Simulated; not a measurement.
Geometry relaxation, with input and output: C$_{21}$O (part 2 of 3)

C$_{21}$O (slab, 22 atoms in the cell); DFT PBE, scalar-relativistic, plane waves, PAW, PAW set soft_1, no spin polarisation; cutoff 420 eV, 5×8×1 k-mesh, Gaussian smearing of 0.05 eV. The structure derives from an entry of the Crystallography Open Database. The input holds or restrains some coordinates.

Geometry of the input (Å; fractional positions):
```
5.0509  0.0000  0.0000
0.0000  3.5715  0.0000
0.0000  0.0000  21.5290
C  0.2500  0.0000  0.1858
C  0.7500  0.0000  0.1858
C  0.0000  0.2500  0.1858
C  0.5000  0.2500  0.1858
C  0.0000  0.5000  0.2444
C  0.5000  0.5000  0.2444
C  0.2500  0.7500  0.2444
C  0.7500  0.7500  0.2444
C  0.2500  0.0025  0.3028
C  0.7500  0.0025  0.3028
C  0.0000  0.2475  0.3028
C  0.5000  0.2475  0.3028
C  0.0000  0.5097  0.3631
C  0.5000  0.5097  0.3631
C  0.2500  0.7403  0.3631
C  0.7500  0.7403  0.3631
C  0.2500  0.0295  0.4124
C  0.7500  0.0295  0.4124
C  0.0000  0.2205  0.4124
C  0.5000  0.2205  0.4124
C  0.2500  0.2795  0.4671
O  0.2500  0.2795  0.5206
```

**What the program printed, continued**
```
SCF iter   1: F=—  HF=-5818.304709 eV  |F-HF|=—  |Δ(HF+E_count)|=         —  Δρ=4.81e-5  dr2=1.13e-5  ethr=1.25e-8  p=-0.064 e·Å  D=-2.97e-2 V/Å  ΔV_dip=0.64 eV  dr2_dipole=1.40e-6  V_vac-E_F(+/−)=6.66/6.02 eV  ⟨swp⟩=1.3  Hψ=2465  notcnv=0
efield: sawtooth ramp at fractional position 0.8332 (handed on by an earlier solve), width 0.0400; the density the first Hamiltonian is built on has a dipole p = -0.064 e·Å; the dipole correction subtracts the counter field D = -2.97e-2 V/Å, which shifts the + side's vacuum level by +0.64 eV against the − side's; the planar-averaged density in the ramp window peaks in size at 3.0e-7 e/Å³
preconditioner: auto → LDOS  [metal: Δε(μ)=0.022 eV  Ē_g=15.164 eV  σ=0.050 eV  W_gap=0.24  n_scr=54 (ndim 8)  ℏωp=17.9 eV  f_vac=0.575  D(μ)=6.01/eV (n_scr^D=24)  β→1.0]
SCF iter   2: F=—  HF=-5818.304907 eV  |F-HF|=—  |Δ(HF+E_count)|=   1.98e-4  Δρ=3.57e-5  dr2=6.02e-6  ethr=1.25e-8  p=-0.063 e·Å  D=-2.96e-2 V/Å  ΔV_dip=0.64 eV  dr2_dipole=2.41e-7  V_vac-E_F(+/−)=6.65/6.02 eV  ⟨swp⟩=2.0  Hψ=1425  notcnv=0
SCF iter   3: F=—  HF=-5818.304906 eV  |F-HF|=—  |Δ(HF+E_count)|=   1.17e-6  Δρ=1.08e-5  dr2=8.57e-7  ethr=6.69e-9  p=-0.063 e·Å  D=-2.96e-2 V/Å  ΔV_dip=0.64 eV  dr2_dipole=1.40e-7  V_vac-E_F(+/−)=6.65/6.02 eV  ⟨swp⟩=2.0  Hψ=1420  notcnv=0
SCF iter   4: F=—  HF=-5818.304906 eV  |F-HF|=—  |Δ(HF+E_count)|=   7.10e-7  Δρ=3.61e-6  dr2=1.19e-7  ethr=9.52e-10  p=-0.063 e·Å  D=-2.96e-2 V/Å  ΔV_dip=0.64 eV  dr2_dipole=2.10e-8  V_vac-E_F(+/−)=6.65/6.02 eV  ⟨swp⟩=2.4  Hψ=1347  notcnv=0
iter 5 did not close the SCF: its close was put off until two iterations running show no level that it waits for move by more than its bar (scf_convergence_deferred on its scf_iter line)
SCF iter   5: F=-5818.304906 eV  HF=-5818.304906 eV  |F-HF|=6.42e-8  |Δ(HF+E_count)|=   1.38e-7  Δρ=9.26e-7  dr2=4.71e-9  ethr=1.11e-10  p=-0.063 e·Å  D=-2.96e-2 V/Å  ΔV_dip=0.64 eV  dr2_dipole=5.70e-10  V_vac-E_F(+/−)=6.65/6.02 eV  ⟨swp⟩=21.5  Hψ=9055  notcnv=0
iter 6 did not close the SCF: its close was put off until two iterations running show no level that it waits for move by more than its bar (scf_convergence_deferred on its scf_iter line)
SCF iter   6: F=-5818.304906 eV  HF=-5818.304906 eV  |F-HF|=2.88e-9  |Δ(HF+E_count)|=   6.46e-8  Δρ=3.16e-7  dr2=5.39e-10  ethr=5.23e-12  p=-0.063 e·Å  D=-2.96e-2 V/Å  ΔV_dip=0.64 eV  dr2_dipole=1.53e-12  V_vac-E_F(+/−)=6.65/6.02 eV  ⟨swp⟩=15.1  Hψ=7393  notcnv=0
SCF iter   7: F=-5818.304906 eV  HF=-5818.304906 eV  |F-HF|=3.37e-10  |Δ(HF+E_count)|=   2.92e-9  Δρ=1.11e-7  dr2=7.78e-11  ethr=1.00e-12  p=-0.063 e·Å  D=-2.96e-2 V/Å  ΔV_dip=0.64 eV  dr2_dipole=3.38e-12  V_vac-E_F(+/−)=6.65/6.02 eV  ⟨swp⟩=8.9  Hψ=6330  notcnv=0
SCF 5 converged in 7 iterations: F = -5818.304906 eV  dr2 = 7.78e-11
relax step   5: F+E_penalty+E_count = -5818.30490643 eV  Δ(F+E_penalty+E_count) = -8.688e-6 eV  max|allowed force component| = 5.502e-2 eV/Å  Δτ_max = 0.0000 Å  (7 SCF iters, accepted)
SCF iter   1: F=—  HF=-5818.305112 eV  |F-HF|=—  |Δ(HF+E_count)|=         —  Δρ=6.82e-4  dr2=1.49e-3  ethr=3.60e-5  p=-0.063 e·Å  D=-2.96e-2 V/Å  ΔV_dip=0.64 eV  dr2_dipole=3.85e-4  V_vac-E_F(+/−)=6.65/6.02 eV  ⟨swp⟩=2.0  Hψ=2045  notcnv=0  defer=185
efield: sawtooth ramp at fractional position 0.8332 (handed on by an earlier solve), width 0.0400; the density the first Hamiltonian is built on has a dipole p = -0.063 e·Å; the dipole correction subtracts the counter field D = -2.96e-2 V/Å, which shifts the + side's vacuum level by +0.64 eV against the − side's; the planar-averaged density in the ramp window peaks in size at 2.0e-7 e/Å³
preconditioner: auto → LDOS  [metal: Δε(μ)=0.023 eV  Ē_g=15.160 eV  σ=0.050 eV  W_gap=0.25  n_scr=54 (ndim 8)  ℏωp=17.9 eV  f_vac=0.574  D(μ)=6.00/eV (n_scr^D=24)  β→1.0]
SCF iter   2: F=—  HF=-5818.304946 eV  |F-HF|=—  |Δ(HF+E_count)|=   1.66e-4  Δρ=2.61e-4  dr2=3.72e-4  ethr=1.65e-6  p=-0.063 e·Å  D=-2.92e-2 V/Å  ΔV_dip=0.63 eV  dr2_dipole=1.22e-5  V_vac-E_F(+/−)=6.65/6.02 eV  ⟨swp⟩=2.0  Hψ=1831  notcnv=0  defer=199
SCF iter   3: F=—  HF=-5818.304896 eV  |F-HF|=—  |Δ(HF+E_count)|=   5.01e-5  Δρ=9.50e-5  dr2=3.80e-5  ethr=4.13e-7  p=-0.062 e·Å  D=-2.90e-2 V/Å  ΔV_dip=0.62 eV  dr2_dipole=5.53e-7  V_vac-E_F(+/−)=6.64/6.02 eV  ⟨swp⟩=2.3  Hψ=1428  notcnv=0  defer=199
SCF iter   4: F=—  HF=-5818.305302 eV  |F-HF|=—  |Δ(HF+E_count)|=   4.06e-4  Δρ=1.50e-5  dr2=9.89e-7  ethr=4.22e-8  p=-0.062 e·Å  D=-2.90e-2 V/Å  ΔV_dip=0.62 eV  dr2_dipole=3.02e-8  V_vac-E_F(+/−)=6.64/6.02 eV  ⟨swp⟩=2.1  Hψ=1433  notcnv=0  defer=199
SCF iter   5: F=—  HF=-5818.305303 eV  |F-HF|=—  |Δ(HF+E_count)|=   1.33e-6  Δρ=5.31e-6  dr2=1.96e-7  ethr=1.11e-10  p=-0.062 e·Å  D=-2.90e-2 V/Å  ΔV_dip=0.62 eV  dr2_dipole=3.08e-8  V_vac-E_F(+/−)=6.64/6.02 eV  ⟨swp⟩=22.3  Hψ=10840  notcnv=0
SCF iter   6: F=-5818.305304 eV  HF=-5818.305303 eV  |F-HF|=6.55e-8  |Δ(HF+E_count)|=   4.47e-7  Δρ=2.00e-6  dr2=3.14e-8  ethr=1.11e-10  p=-0.062 e·Å  D=-2.90e-2 V/Å  ΔV_dip=0.62 eV  dr2_dipole=5.19e-9  V_vac-E_F(+/−)=6.64/6.02 eV  ⟨swp⟩=16.3  Hψ=8275  notcnv=0
SCF 6 converged in 6 iterations: F = -5818.305304 eV  dr2 = 3.14e-8
relax step   6: F+E_penalty+E_count = -5818.30530353 eV  Δ(F+E_penalty+E_count) = -3.971e-4 eV  max|allowed force component| = 1.720e-2 eV/Å  Δτ_max = 0.0083 Å  (6 SCF iters, accepted)
```

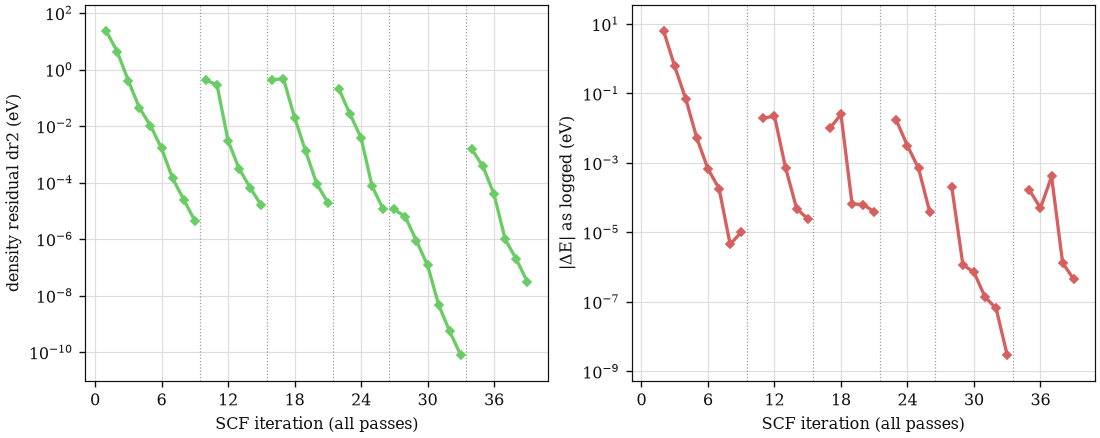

Figure 1. Convergence of the self-consistent field: density residual dr2 and size of the energy change against the SCF iteration. The dotted lines part the SCF passes of the relaxation: geometry steps, rejected trials and re-solves on a re-selected basis. The 6 passes take 5 to 9 iterations each, 39 in all.

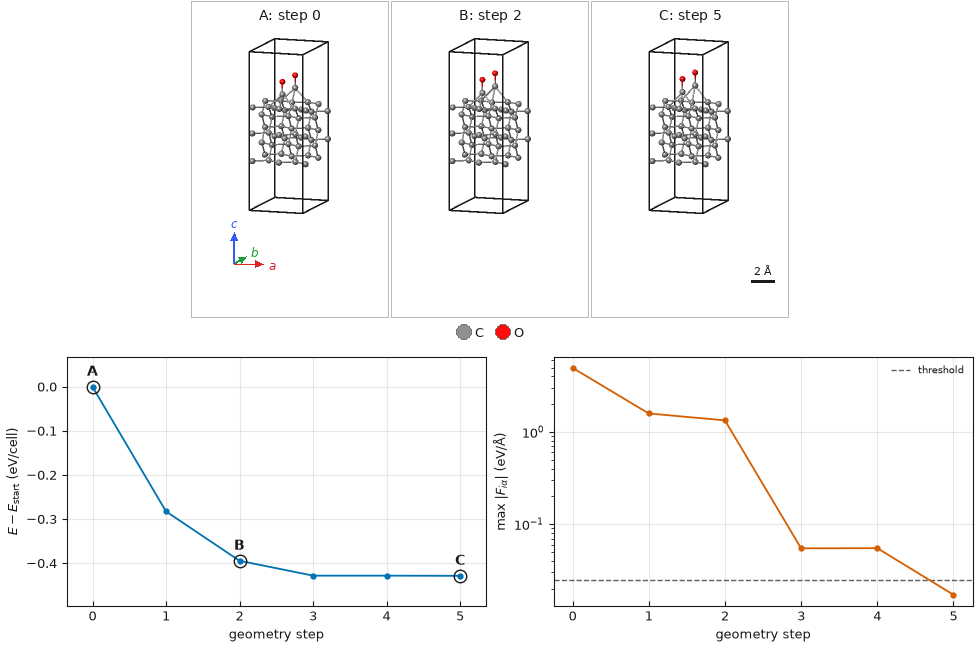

Figure 2. Frames of the restrained relaxation (ball-and-stick view of the 1 × 2 repeat of the cell, with the vacuum cut short (origin shifted), seen slightly off an axis) above the curves, on which the letters mark them (the first geometry is step 0 here and step 1 in the log).

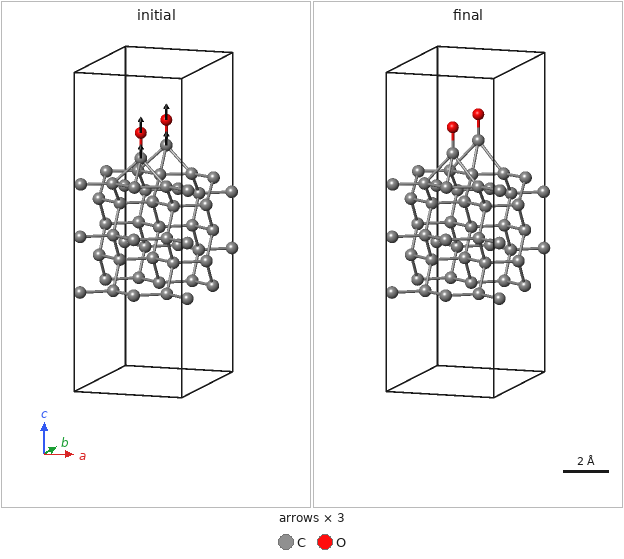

Figure 3. Before (left) and after (right) the restrained relaxation, at one scale (ball-and-stick view of the 1 × 2 repeat of the cell, with the vacuum cut short (origin shifted), seen slightly off an axis). The black arrows give the displacements, magnified 3 times. The largest move is that of O22, 0.25 Å. Largest moves by element: O 0.25 Å, C 0.22 Å. The lattice vectors keep their values. Distances before and after: C17–C21 1.478 → 1.659 Å, C19–C21 1.740 → 1.896 Å, C21–O22 1.150 → 1.182 Å. Among the angles that change: C19–C21–C20 93.1° → 83.5°, C17–C21–C19 52.2° → 47.0°, C19–C21–O22 132.6° → 137.5°. After 5 geometry steps the energy has fallen by 0.429 eV per cell of the calculation. The largest force component left free by the constraints goes from 5 to 0.017 eV/Å. (Atoms are counted from 1 in the order of the input.)

```
WARN: The output density's exchange-correlation potential varies sharply where the density is thin. Do not read a vacuum level from v_tot or v_xc, or from such a field of the output density. On a cell that repeats whose density bears no net charge and no dipole along the vacuum's axis use v_es (v_loc + v_h of the components); under efield.dipole_correction with no amplitude use v_es + v_field, which holds any external_charges[].barrier, or the levels of the report's work_function block, which leave it out; under a non-zero efield.amplitude the vacuum is tilted and has no level; on a cell that repeats and bears such a dipole with no correction it is tilted too, and efield.dipole_correction with no amplitude gives each side of its ramp a level where efield: is served; in a cell that repeats whose density bears a net charge (total_charge, or a fill off its count) it is curved and has none; of a slab under crystal.periodic whose density bears no net charge use v_es, which has a level on each side, short of where the two are joined; of another it falls or rises all the way out and has none; of a slab beside external_charges read slab_vacuum_level instead, which it has where they leave it neutral. The grid or the basis barely resolves most such structure, and the values can differ between equally converged runs; as a rule a tighter scf.convergence.dr2_threshold does not remove it. Where the density itself ripples (under the LDA too) a higher basis.ecutwfc lessens it. The files hold the spikes' plane waves up to the density's cutoff. Files: v_tot_of_output_density and the like, and their columns of v_z.tsv (output.write_potential); v_xc_of_output_density and the like, and their columns of v_comp_z.tsv (output.write_potential_components). Measured: with its Gaussian average of σ = 0.25 Å subtracted twice, the exchange-correlation potential is over 0.1 eV at 345 of the grid points where the equally averaged density (valence and model cores) is under 1e-3 e/Å³, and 0.880 eV at the most among them, at an averaged density of 9.9e-4 e/Å³. The input density's (outcome.potential() and, of a run that writes arrays, v_tot and v_xc) is over 0.1 eV, so measured, at 404 points of its own thin density, 0.878 eV at the most. See output.write_potential in the manual, Limitations
SCF converged after 6 iterations
Free energy (F): -5818.305304 eV
Harris-Foulkes:  -5818.305303 eV  (|F-HF|=6.55e-8)
Internal energy: -5818.297749 eV  (E = F + TS)
E sigma→0 (E₀):  -5818.301526 eV
Entropy (-TS):   -0.007555 eV (-0.343 meV/atom)
Fermi energy:    0.103715 eV
Dipole field:    D = -0.029043 V/Å  (p = -0.062336 e·Å, saw-weighted, corrected)
Work function:   Φ+ = 6.6436 eV   Φ− = 6.0183 eV
Levels:          The Fermi level and band energies are counted from a zero that moves with the ramp; work functions are not
--- Per-component energies (eV) ---
  E_band       = -802.870029
  E_kinetic    = 2020.371888
  E_local      = -63638.265022  (includes V_loc(G=0)·N_el)
  E_nonlocal   = 539.752733
  E_hartree    = 30893.214629
  E_xc         = -1057.839001
  E_vxc        = -1307.353555  (∫ρ·V_xc dr)
  E_paw        = -2259.769753  (= ΣΔE_a)
  E_vpaw       = -202.226889  (= ΣTr[D̂ρ^β])
  E_aug_tail   = 0.001178  (compensation charges beyond the density's cutoff)
  E_efield     = 0.000905  (sawtooth field / dipole correction)
  E_vefield    = -1.589621  (∫n·V_field dr)
  E_ewald      = 27684.234695
  E_smearing   = -0.007555  (= −TS)
  E_closure    = 0.000000  (closes the sum)
  Σ components = -5818.305304   (vs F -5818.305304, Δ=0.00e0)
--- Forces (eV/Å), atoms counted from 1 ---
  atom   1  C      0.00000000     4.71333020     1.22968186
  atom   2  C      0.00000000     4.32159101     1.14405544
  atom   3  C      0.04467560    -4.49330095     1.10130820
  atom   4  C     -0.04467560    -4.49330095     1.10130820
  atom   5  C     -0.04118610     0.94427989    -1.24256626
  atom   6  C      0.04118610     0.94427989    -1.24256626
  atom   7  C      0.00000000    -1.05567204    -1.24378755
  atom   8  C      0.00000000    -0.95445083    -1.05815089
  atom   9  C      0.00000000    -0.03278519     0.16390366
  atom  10  C      0.00000000     0.03730571    -0.23550258
  atom  11  C     -0.10283699     0.18575246     0.19690438
  atom  12  C      0.10283699     0.18575246     0.19690438
  atom  13  C     -0.07413859    -0.35605573    -1.57846165
  atom  14  C      0.07413859    -0.35605573    -1.57846165
  atom  15  C      0.00000000    -0.30745238    -0.58397873
  atom  16  C      0.00000000     0.58633907     0.05023695
  atom  17  C      0.00000000    -3.14360256    -0.93127723
  atom  18  C      0.00000000    -0.37355177     0.96011684
  atom  19  C      0.47345121     1.96318012     1.77004231
  atom  20  C     -0.47345121     1.96318012     1.77004231
  atom  21  C      0.00000000    -0.18648944     0.01720241
  atom  22  O      0.00000000    -0.09228499    -0.00689677
  max |Σ_I F_I| component: 5.74e-5 eV/Å
--- Band table (eV; the first three rows and the last of 15) ---
  k-point 0: bands = ["-22.3093", "-21.5410", "-19.7415", "-17.3209", "-17.1299", "-16.8464", "-15.5213", "-15.3737", "-14.4637", "-13.0537", "-12.8421", "-12.7185", "-12.5523", "-11.1344", "-10.8622", "-10.2652", "-9.2159", "-9.1025", "-9.1007", "-8.6250", "-8.0744", "-8.0685", "-7.8077", "-7.4236", "-7.2642", "-7.1448", "-7.1182", "-6.5016", "-6.1270", "-6.0975", "-5.8245", "-5.3394", "-5.2395", "-5.0590", "-4.9775", "-4.9170", "-3.8988", "-3.5989", "-2.4713", "-2.2098", "-1.4776", "-1.3172", "-0.7724", "-0.2852", "-0.1436", "-0.1341", "0.7104", "2.0839", "3.7916", "4.2027", "4.7112", "5.2335", "5.2363", "5.5018", "5.6074", "5.7597", "6.0762", "6.1346", "6.2206", "6.4053", "6.5866", "6.8784", "7.3680", "7.5792", "8.0119", "8.0229", "8.0664"]
  k-point 1: bands = ["-22.2998", "-21.4044", "-19.6114", "-17.2206", "-17.0078", "-16.7531", "-15.4542", "-15.2617", "-14.9914", "-14.2402", "-12.9203", "-12.4938", "-11.8084", "-11.0628", "-10.9169", "-10.7532", "-9.9717", "-9.8783", "-9.4871", "-8.6547", "-7.8728", "-7.7084", "-7.3946", "-7.0396", "-6.9033", "-6.8137", "-6.8097", "-6.5379", "-6.3180", "-6.2942", "-5.7073", "-5.2459", "-5.2265", "-4.9328", "-4.8261", "-4.7378", "-4.0119", "-3.6126", "-2.3848", "-2.1903", "-1.4190", "-1.0816", "-1.0413", "-0.5438", "-0.0964", "-0.0710", "0.6541", "1.7902", "3.6576", "4.2709", "4.8402", "5.5208", "5.5822", "5.6512", "5.7659", "5.9141", "6.1844", "6.3064", "6.3714", "6.5473", "6.8417", "7.0676", "7.3002", "7.7739", "8.1310", "8.1503", "8.5711"]
```

Timing: the PBE relaxation behind this (22 atoms in its input) took 5.2 min of wall time on 2 threads of Arm Neoverse N1, with a peak memory of 0.79 GiB. The command was `dft run input.yaml --threads 2 --pin off --max-ram 6144MiB --backend cpu --events-out ev --progress --plain --runs-dir out`. The host was shared, and the program was a development build.
